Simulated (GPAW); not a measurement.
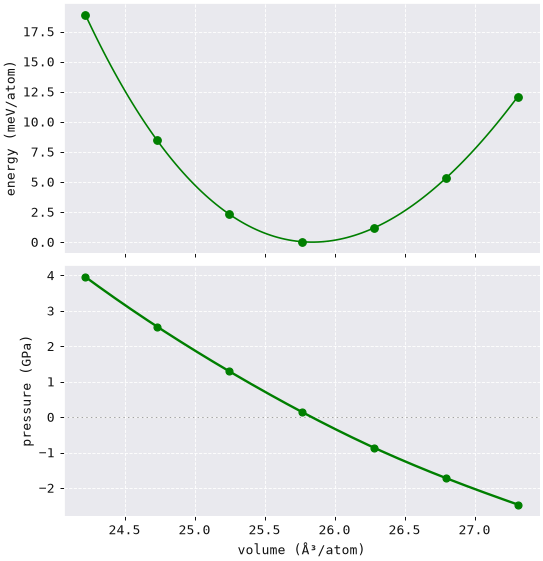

The picture above shows the energy and pressure against volume for BaSi₂, space group P-3m1 (No. 164).

Structure:
```yaml
crystal:
  lattice:
    - [4.06203, 0.00000, 0.00000]
    - [-2.03101, 3.51782, 0.00000]
    - [0.00000, 0.00000, 5.40911]
  atoms:
    - { symbol: Ba, position: [0.00000, 0.00000, 0.00000] }
    - { symbol: Si, position: [0.33333, 0.66667, 0.43576] }
    - { symbol: Si, position: [0.66667, 0.33333, 0.56424] }
```

How it was computed, with GPAW 26.7.0: PAW DFT in plane waves, on a grid or in atomic orbitals, no spin polarisation; energies at scaled volumes of the given cell, shape and fractions fixed, counted from the fit's minimum, third-order Birch-Murnaghan fit. Level: PBE.

```csv
setting,value
k mesh,8×8×5
occupations,Fermi–Dirac
smearing width,0.05 eV
potentials,GPAW PAW data sets (gpaw data 1.2.1)
wave cutoff,600 eV
program settings,basis pw
```

> How stiff is the solid, and where is its volume at rest?

A third-order Birch–Murnaghan fit gives V0 = 25.84 Å³/atom, B0 = 52.1 GPa and B′ = 5.2.

> What does the pressure do across the range?

It falls from 3.96 GPa at volume 24.22 Å³/atom to −2.47 GPa at 27.31 Å³/atom, and changes sign near 25.84 Å³/atom.

Caveats: shape and atomic fractions are frozen while scaling, which makes layered, chain and framework solids too stiff.

Run time: the PBE equation of state behind this (3 atoms in its input) needed 3.8 min (wall time) on one thread of Arm Neoverse V1. The host was shared with other jobs, which can slow a run.
